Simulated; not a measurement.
A periodic structure is given below.

```yaml
crystal:
  lattice:
    - [5.93663, 0.00000, 0.00000]
    - [0.00000, 5.93663, 0.00000]
    - [0.00000, 0.00000, 9.57131]
  atoms:
    - { symbol: Ge, position: [0.00000, 0.50000, 0.25000] }
    - { symbol: Ge, position: [0.00000, 0.00000, 0.00000] }
    - { symbol: Se, position: [0.25000, 0.26204, 0.37500] }
    - { symbol: Se, position: [0.76204, 0.25000, 0.12500] }
    - { symbol: Se, position: [0.23796, 0.75000, 0.12500] }
    - { symbol: Se, position: [0.75000, 0.73796, 0.37500] }
    - { symbol: Ge, position: [0.50000, 0.00000, 0.75000] }
    - { symbol: Ge, position: [0.50000, 0.50000, 0.50000] }
    - { symbol: Se, position: [0.75000, 0.76204, 0.87500] }
    - { symbol: Se, position: [0.26204, 0.75000, 0.62500] }
    - { symbol: Se, position: [0.73796, 0.25000, 0.62500] }
    - { symbol: Se, position: [0.25000, 0.23796, 0.87500] }
```

Summarise the structure in words.

Answer. The structure is one of GeSe$_{2}$. Space group I-42d (No. 122), lattice body-centred tetragonal. One cell contains 4 Ge, 8 Se, 12 atoms in all. The polyhedra are GeSe4 tetrahedra; they share corners. The Ge atoms are each bonded to four Se in a distorted tetrahedral arrangement at 2.37 Å. Se bonds to two Ge in a bent arrangement at 2.37 Å. The bonds build a three-dimensional framework.

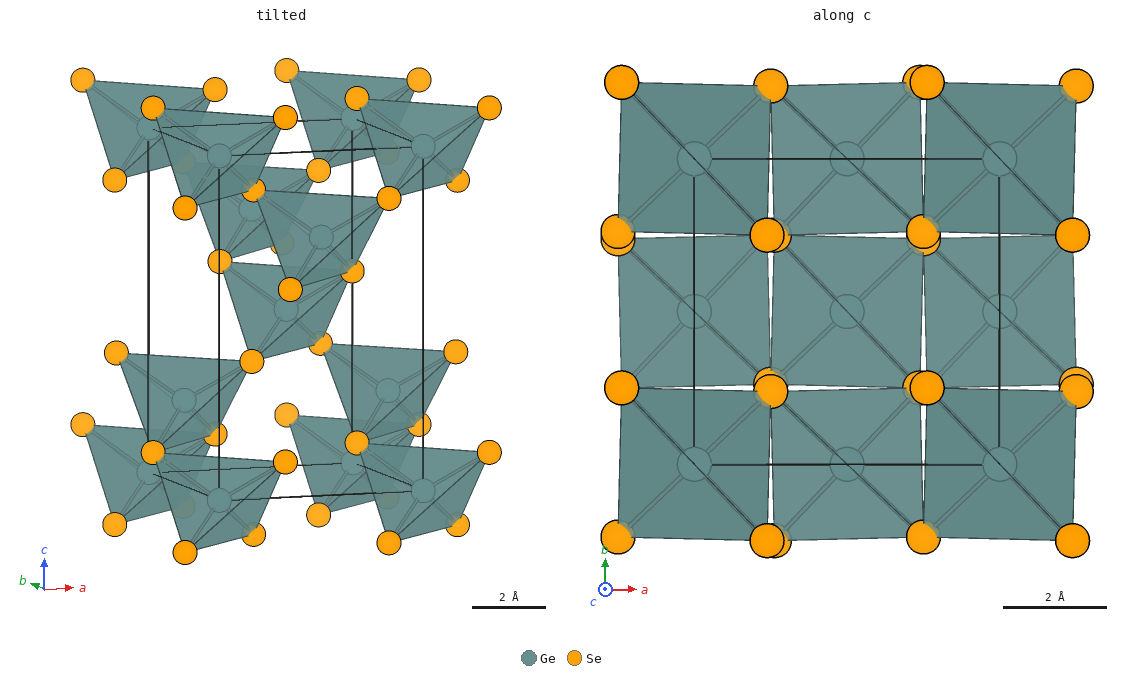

An orthographic polyhedral view of the structure, slightly off an axis and along the c axis. The conventional unit cell is drawn as a box. Some neighbours outside the box are added.

The cell started as a structure listed in the Materials Project. Earlier steps of the study, as a rule a relaxation of our own, may have changed the cell and positions, so they can lie some per cent off the listed ones. It was run through an electronic-structure code as a DFT input.

Time and hardware: a run of the PBE single point behind this (6 atoms in its input) took 4.4 s on 4 threads of Arm Neoverse N1, with a peak memory of 0.56 GiB. The command was `dft run input.yaml --threads 4 --pin off --max-ram 5120MiB --backend cpu --events-out ev --progress --plain --runs-dir out`. The host was shared with other jobs. The program was a development build.
